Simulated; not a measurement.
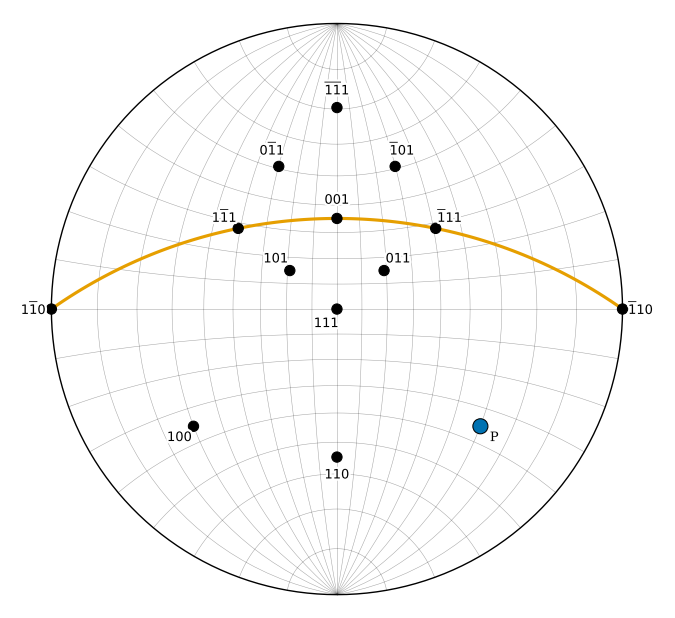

Stereographic projection of plane normals (upper hemisphere) centred on (1 1 1). Crystal: Ta5Ga3, the geometry relaxed with the program, DFT PBE, scalar-relativistic, plane waves, PAW. Symmetry computed with spglib at a tolerance of 0.002 Å; standard conventional cell.

a = 10.271 Å, b = 10.271 Å, c = 5.124 Å, α = 90.00°, β = 90.00°, γ = 90.00°.

### Index the pole marked P.

P is (0 1 0), 65.9° from the centre.

### Which zone does the coloured great circle trace?

The zone [1 1 0]: its poles satisfy h + k = 0.

### What is the angle between the normals of (−1 1 0) and (0 0 1), and what are their d_hkl = 1/|g|?

90.0°; d = 7.262 Å and 5.124 Å.

Run time: the PBE cell relaxation behind this (16 atoms in its input) took 2.1 min of wall time on 4 threads (processor not recorded). The program was a development build.
